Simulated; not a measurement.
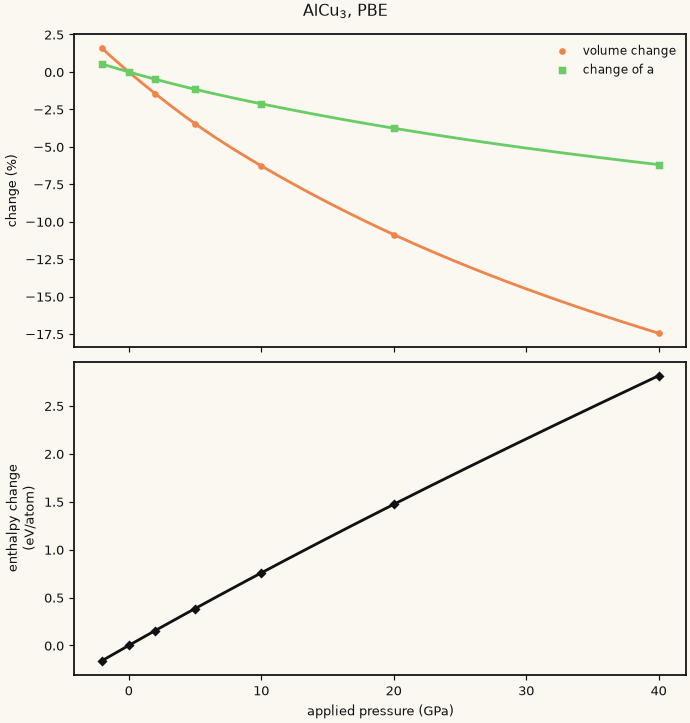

Plotted: volume change, change of a and enthalpy change against applied pressure for AlCu₃, space group Fm-3m (No. 225).

Starting cell:
```xyz
4
Lattice="0.0000 2.9272 2.9272 2.9272 0.0000 2.9272 2.9272 2.9272 0.0000" Properties=species:S:1:pos:R:3 pbc="T T T"
Al    0.0000    0.0000    0.0000
Cu    2.9272    2.9272    2.9272
Cu    1.4636    1.4636    1.4636
Cu    4.3908    4.3908    4.3908
```

Calculation: volume, enthalpy and cell of a crystal along a series of hydrostatic pressures at zero temperature, keeping its symmetry; changes are against the given cell; the k mesh follows the cell and the gap; plane waves with PAW datasets, Γ-centred k mesh; energies extrapolated to zero smearing. Level: PBE, no spin polarisation.

wave cutoff 420 eV; occupations Gaussian; k mesh at zero pressure 12×12×12; smearing width at zero pressure 0.1 eV.

The change of b equals the change of a; the change of c equals the change of a.

Q: What does the volume change do across the range?

A: It falls from 1.57 % at applied pressure −2 GPa to −17.45 % at 40 GPa.

Q: What does the change of a do across the range?

A: It falls from 0.52 % at applied pressure −2 GPa to −6.19 % at 40 GPa.

The computed values:

```
applied pressure (GPa)  volume change (%)  change of a (%)  enthalpy change (eV/atom)
                    -2               1.57             0.52                      -0.16
                     0               0.00             0.00                       0.00
                     2              -1.45            -0.49                       0.16
                     5              -3.45            -1.16                       0.38
                    10              -6.27            -2.13                       0.76
                    20             -10.86            -3.76                       1.47
                    40             -17.45            -6.19                       2.81
```

Run times: 7 timed runs behind this (inputs of 4 atoms) took 19 to 33 s of wall time each (median 26 s), on one thread of Arm Neoverse V2 or Intel Xeon 6975P-C (Granite Rapids). For example: PBE cell relaxation, 19 s. Launch command: `dft run input.yaml --threads 1 --pin off --max-ram 2560MiB --backend cpu --events-out ev --progress --plain --runs-dir out`. The hosts were shared, and the program was a development build.
